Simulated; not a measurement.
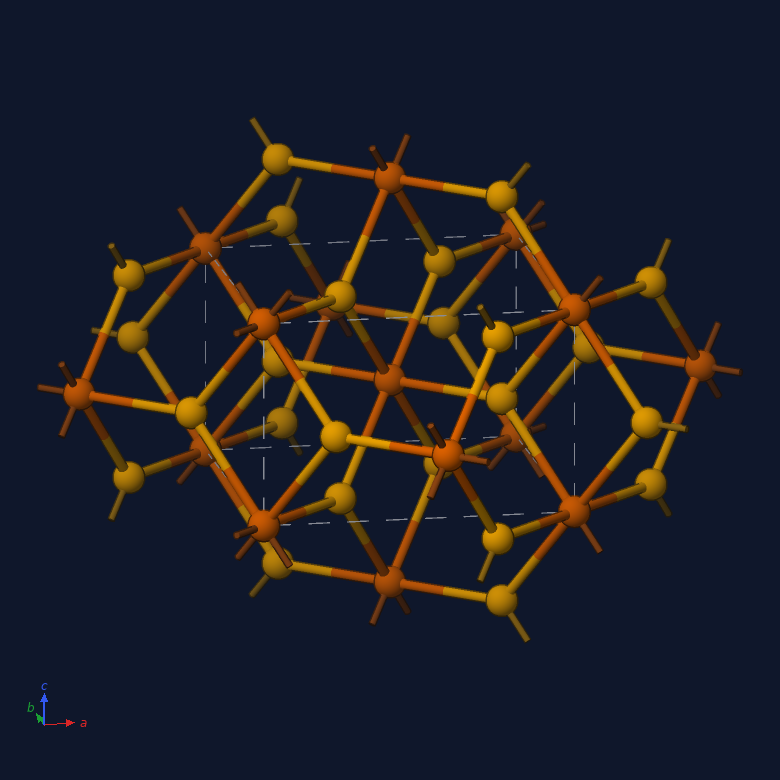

A cut-out of a periodic net derived from a crystal structure. Nodes are coloured by topological kind. Edges to nodes outside the piece are drawn as stubs.

### Describe the net.

A binodal (3,6)-connected, three-periodic net. It is the rtl net, known from rutile.

### Give point symbol and coordination sequence of each kind of node.

3-connected node: 4.6^2, sequence 3, 14, 19, 62, 51, 144; 6-connected node: 4^2.6^10.8^3, sequence 6, 10, 38, 34, 102, 74.

The net was derived as follows. MgF2: the input geometry of an electronic-structure calculation (not necessarily at equilibrium). Bonds are taken as F–Mg below 2.3 Å; no other contact counts. The graph is simplified in the usual way: terminal and isolated atoms are pruned, two-connected atoms become edges. F is a 3-connected node; Mg is a 6-connected node, in the ratio 2:1.

Time and hardware: the PBE single point behind this (6 atoms in its input) took 53 s of wall time on one thread (processor not recorded). The program was a development build.
